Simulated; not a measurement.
System: LaAg.

Space group Pm-3m; the calculation finds a residual pressure of about 3 GPa at this fixed cell.

```cif
data_structure
_symmetry_space_group_name_H-M 'P 1'
_symmetry_Int_Tables_number 1
_cell_length_a 3.7600
_cell_length_b 3.7600
_cell_length_c 3.7600
_cell_angle_alpha 90.000
_cell_angle_beta 90.000
_cell_angle_gamma 90.000
_cell_volume 53.16
loop_
_atom_site_label
_atom_site_type_symbol
_atom_site_fract_x
_atom_site_fract_y
_atom_site_fract_z
_atom_site_occupancy
La1 La 0.50000 0.50000 0.50000 1
Ag1 Ag 0.00000 0.00000 0.00000 1
```

All numbers below come from an electronic-structure code, DFT PBE, scalar-relativistic, plane waves, PAW.

> What makes up the frontier states of this crystal?

The calculation finds no gap at the Fermi level. The states at the Fermi level: La 5d (80 %) by Löwdin projection on a minimal orbital set; in space La about 60 % and Ag about 40 %. The two measures disagree here: the projection uses a minimal set of atomic orbitals, while the spatial cells share out diffuse density by volume.

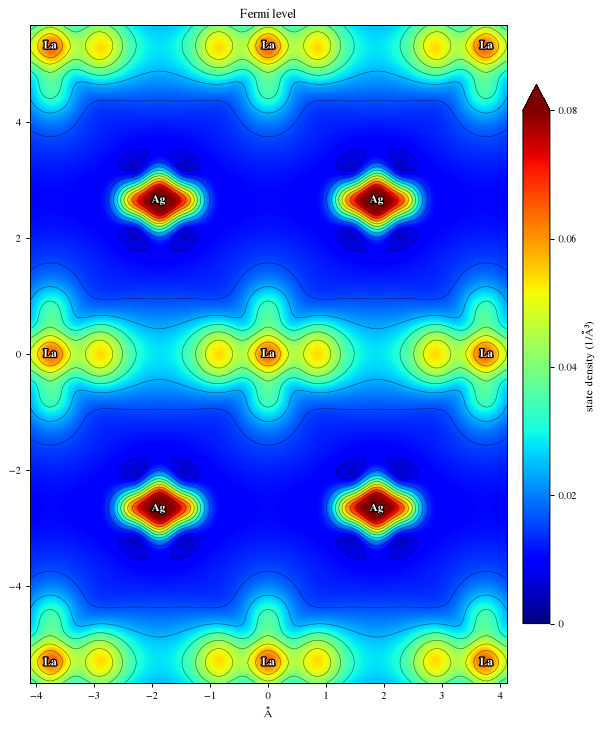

Computed densities of these states (window −0.25 to +0.25 eV about the Fermi level) on the (110) plane of the conventional cell.

In a PAW calculation such maps are meaningful between the atoms, not at the nuclei.

Cost of the run: 3.7 s on 1 thread of Intel(R) Xeon(R) Platinum 8259CL CPU @ 2.50GHz (Skylake/Cascade Lake), with other jobs on the host, peak memory 0.42 GiB.
